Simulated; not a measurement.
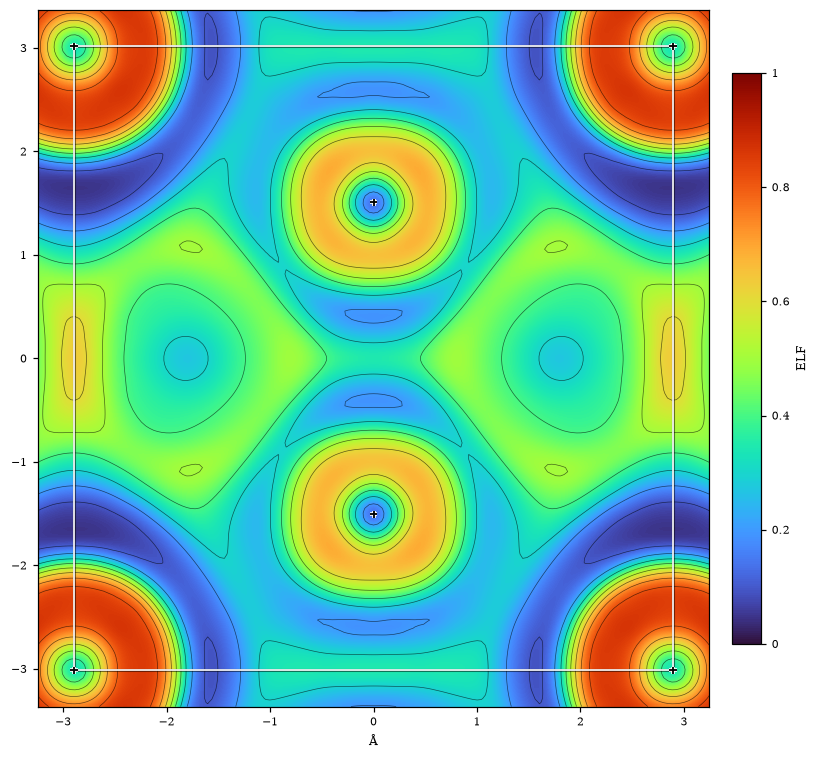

The electron localisation function on a plane through atoms (crosses mark nuclei in the plane).

Method: DFT PBE, scalar-relativistic, plane waves, PAW.

Candidates:
A. ZnSe, a = 5.73 Å, b = 5.73 Å, c = 5.73 Å, α = 90.00°, β = 90.00°, γ = 90.00°. Space group F-43m; a cell that goes back to a database of computed crystals (as listed there, or changed since), not necessarily the ambient phase.
B. YGe₂Ru₂, a = 5.79 Å, b = 5.79 Å, c = 6.03 Å, α = 90.00°, β = 90.00°, γ = 117.26°. Space group I4/mmm; a generated structure, not necessarily the stable one; computed without spin polarisation.
C. Lu₆B₆O₁₉ (cell with a defect), a = 6.76 Å, b = 6.76 Å, c = 8.05 Å, α = 90.00°, β = 90.00°, γ = 101.47°. 

Which system is this?

Candidate B: YGe₂Ru₂ on the (100) plane of the calculation cell, which holds Y and Ru. Y–Ru (3.26 Å): the ELF is about 0.25 at the midpoint: no shared electron pair shows on this line.

Time and hardware: 3 timed runs behind this (inputs of 2 to 31 atoms) took 2.1 s to 1.7 min of wall time each, on 8 threads of Arm Neoverse V2 or Intel Xeon 6975P-C (Granite Rapids). The hosts were shared with other jobs. The program was a development build.
